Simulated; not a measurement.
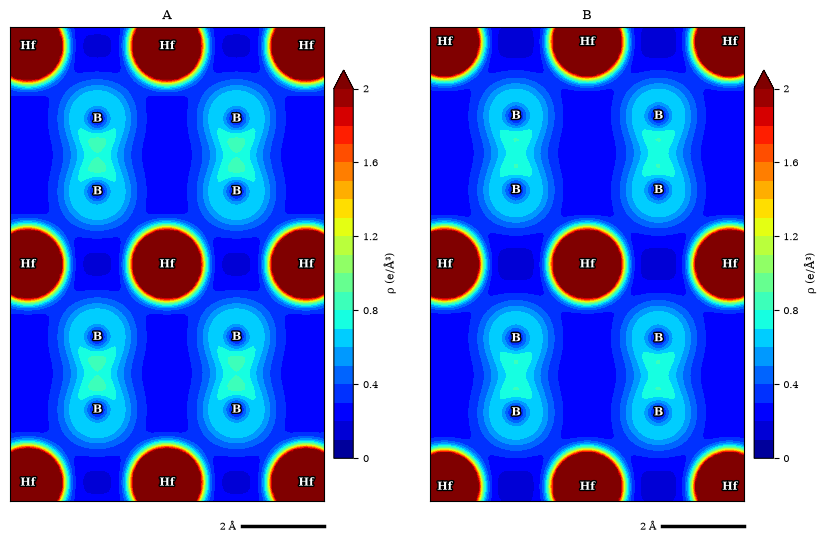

HfB₂. The valence pseudo-density of two cells that differ in size, on the (110) plane of each (indices in the axes of the calculation cell), at one length scale and on one colour scale: B has 9.9 Å³ an atom and A 9.3.

Computed with DFT r2SCAN, scalar-relativistic, plane waves, PAW.

The density is the valence pseudo-density of a PAW calculation; it isn't the true density close to the nuclei.

Q: What does the compression do to the bonding and the properties?

A: From the larger cell to the smaller, the shortest Hf–B contact goes from 2.51 to 2.46 Å, and the density at its midpoint from 0.33 to 0.36 e/Å³; B–B goes from 1.81 to 1.78 Å; the pressure goes from 0.0 to 18 GPa.

Timing: of two timed runs behind this (inputs of 3 atoms), the shorter needed 43 s of wall time and the longer 47 s, on one thread (processor not recorded). The program was a development build.
